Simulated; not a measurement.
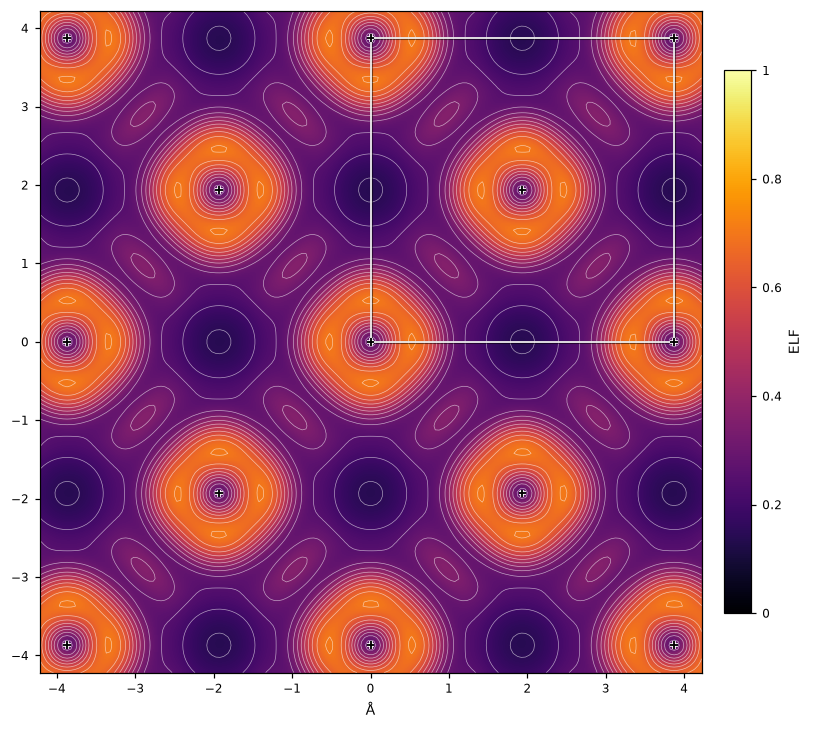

The electron localisation function on a plane through atoms (crosses mark nuclei in the plane).

The calculation used an electronic-structure code, DFT PBE, scalar-relativistic, plane waves, PAW.

Candidates:
A. Pt, a = 3.97 Å, b = 3.97 Å, c = 3.97 Å, α = 90.00°, β = 90.00°, γ = 90.00°. Space group Fm-3m.
B. Ir, a = 3.87 Å, b = 3.87 Å, c = 3.87 Å, α = 90.00°, β = 90.00°, γ = 90.00°. Space group Fm-3m; computed without spin polarisation.
C. WN2 (slab), a = 3.02 Å, b = 5.98 Å, c = 26.74 Å, α = 90.00°, β = 90.00°, γ = 104.62°. 

Question: Which system is this?

Answer: Candidate B: Ir on the (010) plane of the conventional cell, which holds Ir. Ir–Ir (2.74 Å): the ELF is about 0.35 at the midpoint.

Time and hardware: 3 timed runs behind this took 1.6 s to 3.5 min of wall time each, on 2 to 8 threads of Arm Neoverse V1 or Arm Neoverse V2. The hosts were shared, and the program was a development build.
